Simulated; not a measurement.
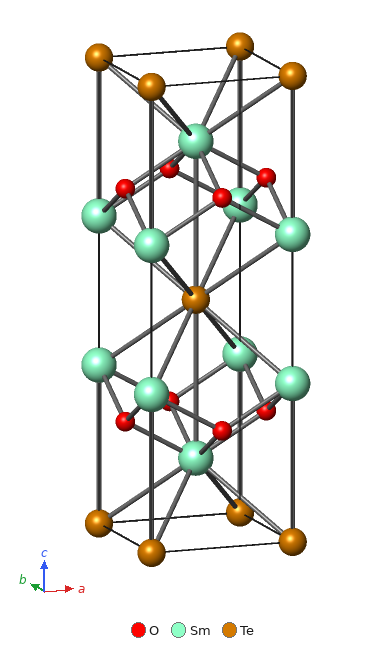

The crystal in a ball-and-stick representation, seen slightly off an axis. The edges of the conventional unit cell are marked.

Q: Determine the stoichiometry.

A: Sm₂TeO₂. The cell holds 4 Sm, 2 Te, 4 O, counting shared atoms by their share.

Q: Lattice type?

A: Body-centred tetragonal.

Q: Space group?

A: I4/mmm (No. 139), with O on 4d, Sm on 4e and Te on 2a.

Q: Which known structure type is this?

A: ThCr₂Si₂ type.

The picture shows a structure as deposited in the Crystallography Open Database, scaled to 104.5 % of the listed volume; the geometry isn't optimised. It was the input of a calculation with the program.

At this level of theory the cell isn't at rest (stretched, at -9 GPa), so its distances can differ from those at equilibrium, the more so the softer the solid.

Timing: the run behind this (5 atoms in its input) took 2.1 min on 2 threads (processor not recorded). The program was a development build.
